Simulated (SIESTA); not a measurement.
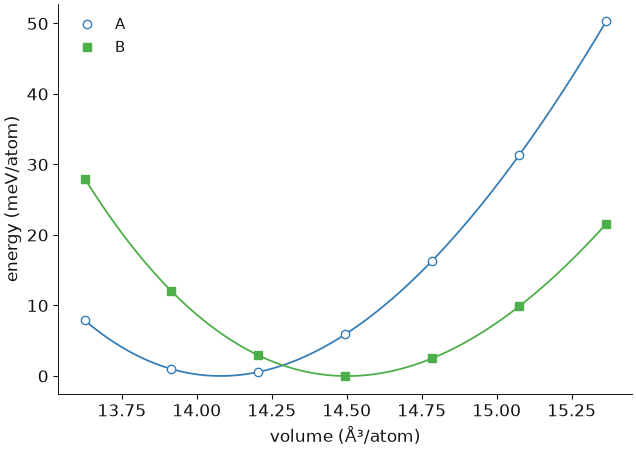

The figure compares two calculations of the energy against volume, each curve from its own zero. The first is for SnO₂, space group R-3m (No. 166).

The cell holds 3 atoms.

Computed with SIESTA 5.4.2: DFT in numerical atomic orbitals with pseudopotentials, no spin polarisation; energies at scaled volumes of the given cell, shape and fractions fixed, counted from the fit's minimum, third-order Birch-Murnaghan fit. Level: PBEsol.

k mesh 10×10×10; occupations Fermi–Dirac; smearing width 0.05 eV; potentials PseudoDojo 0.4 standard, converted to PSML, two zetas on semicore shells; program settings basis DZP, mesh cutoff 800 Ry.

In the second, the level changes from PBEsol to LDA.

Which of A and B is the second calculation, and what did the change do?

Answer. A. The equilibrium volume falls from 14.50 to 14.08 Å³/atom (−2.9 %) and the bulk modulus rises from 150 to 163 GPa (+8.7 %).

For both, limits of the calculation: mulliken charges of long orbitals; the atomic fractions, and in a volume scan the shape, are frozen while scaling, which makes layered, chain and framework solids too stiff.

V0 and the bulk modulus come from third-order Birch–Murnaghan fits.

Wall-clock times with 3 atoms in the input: LDA single point (7 runs), 2.3 to 2.8 min each; PBEsol single point (7 runs), 2.4 to 3.1 min each; LDA equation of state, 18 min; PBEsol equation of state, 19 min. They ran on one thread of Arm Neoverse V2. This isn't a like-for-like benchmark. The hosts were shared, so the times are rough.
